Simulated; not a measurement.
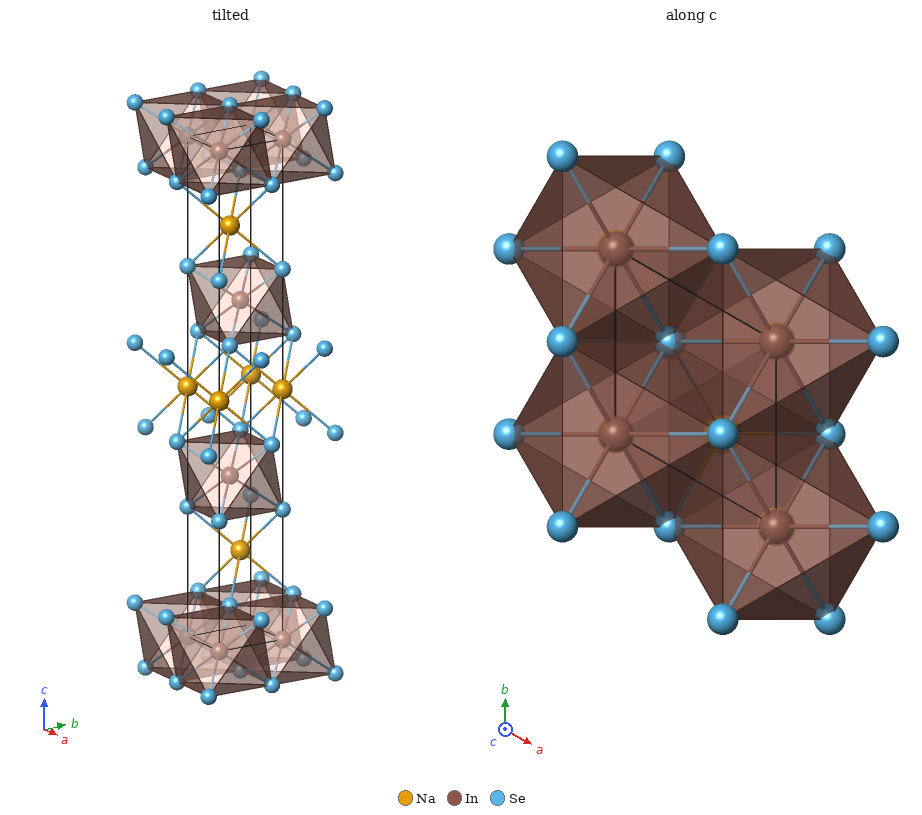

Drawn in the polyhedral manner and seen slightly off an axis and along the c axis. Atoms at the boundary of the conventional unit cell (the box) are drawn once for each face, edge or corner they touch. Some atoms of the next cells are drawn as well.

NaInSe$_{2}$, space group R-3m (No. 166), a = 4.04 Å, b = 4.04 Å, c = 21.18 Å, α = 90.00°, β = 90.00°, γ = 120.00°.

Electronic-structure method: DFT PBE, scalar-relativistic, plane waves, PAW. Parameters: wavefunction cutoff 420 eV, k-points about 0.20 Å⁻¹ apart, Gaussian smearing of 0.02 eV, no spin polarisation.

### Metal or not?

A semiconductor at this level, with a gap of 0.98 eV, indirect; the smallest direct gap is 1.12 eV.

### State the hydrostatic pressure.

The computed pressure is 0.0 GPa, close to zero.

The initial geometry was a structure as deposited in the Crystallography Open Database. Earlier steps of the study may have refined or changed the cell and positions. The program was used for an electronic-structure calculation on it.

The PBE single point behind this (4 atoms in its input) took 74 s (wall time) on one thread (processor not recorded). The program was a development build.
